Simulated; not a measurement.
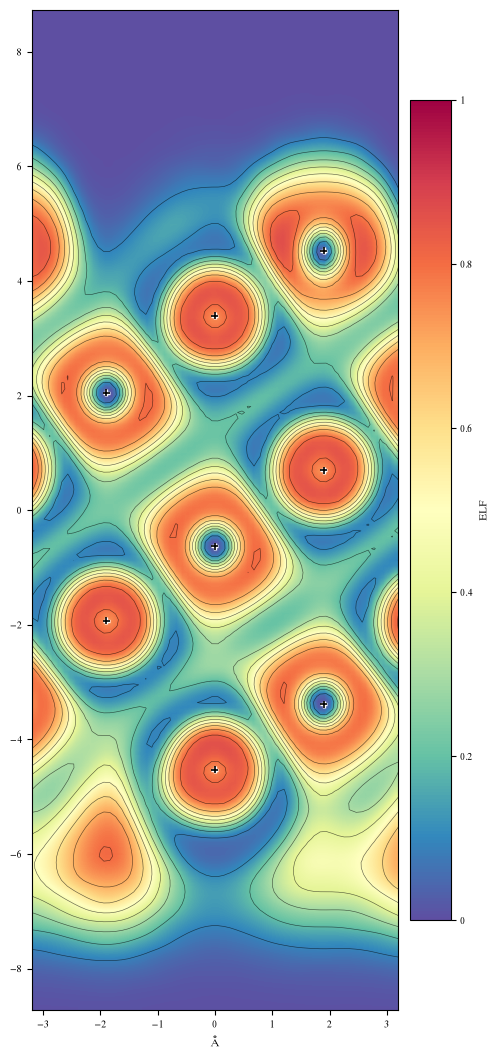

The ELF on a plane through atoms (crosses mark nuclei in the plane).

Method: DFT PBE, scalar-relativistic, plane waves, PAW.

Candidates:
A. B5W2 (slab), a = 3.10 Å, b = 3.10 Å, c = 27.74 Å, α = 90.00°, β = 90.00°, γ = 120.00°. 
B. HfC (slab), a = 3.29 Å, b = 3.29 Å, c = 24.40 Å, α = 90.00°, β = 90.00°, γ = 120.00°. Built by placing these elements on a known structure type.

### Which system is this?

Candidate B: HfC on the (110) plane of the calculation cell, a cut from vacuum to vacuum, which holds Hf and C. Hf–C (2.21 Å): the ELF peaks at about 0.80 in the valence shell of C, 0.7 Å from its nucleus, and is about 0.25 at the midpoint; no shared electron pair shows on this line. Hf–C (2.30 Å): the ELF peaks at about 0.80 in the valence shell of C, 0.7 Å from its nucleus, and is about 0.20 at the midpoint: no shared electron pair shows on this line.

Wall-clock times: PBE single point (14 atoms), 84 s; PBE relaxation (8 atoms), 2.1 min. They ran on 2 threads of Arm Neoverse V1. This isn't a like-for-like benchmark. The hosts were shared, so the times are rough. The program was a development build.
